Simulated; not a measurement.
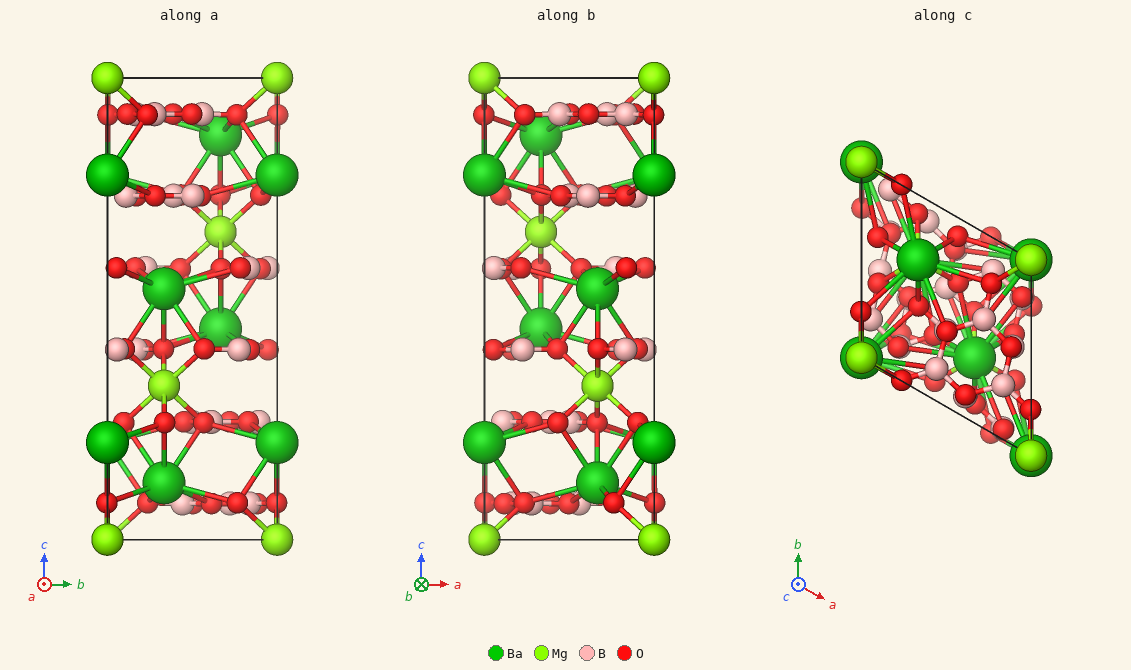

We look at a ball-and-stick model of the crystal along the a axis, along the b axis and along the c axis. The frame is the conventional unit cell; atoms at its boundary are shown with their periodic copies.

Lattice: a = 7.094 Å, b = 7.094 Å, c = 16.721 Å, α = 90.00°, β = 90.00°, γ = 120.00°.

The composition is Ba$_{2}$MgB$_{6}$O$_{12}$.

Give the crystal system and centring.

Rhombohedral (trigonal R) lattice; the crystal system is trigonal.

Give the coordination environment of Mg.

Each Mg has six O in a distorted octahedral arrangement at about 2.1 Å.

What extended units do the bonds make?

With all bonds counted the structure is a three-dimensional framework. Leaving out the bonds to Ba, what remains is MgB6O12 layers parallel to (001).

It goes back to a measured structure from the Crystallography Open Database. The atoms were relaxed in a fixed cell with DFT, PBE, plane-wave PAW, scalar-relativistic.

Cost: the run behind this (21 atoms in its input) took 2.5 min (wall time) on one thread of Intel Xeon Platinum 8488C (Sapphire Rapids), with a peak memory of 0.7 GiB. The host was shared, so the time is rough. The program was a development build.
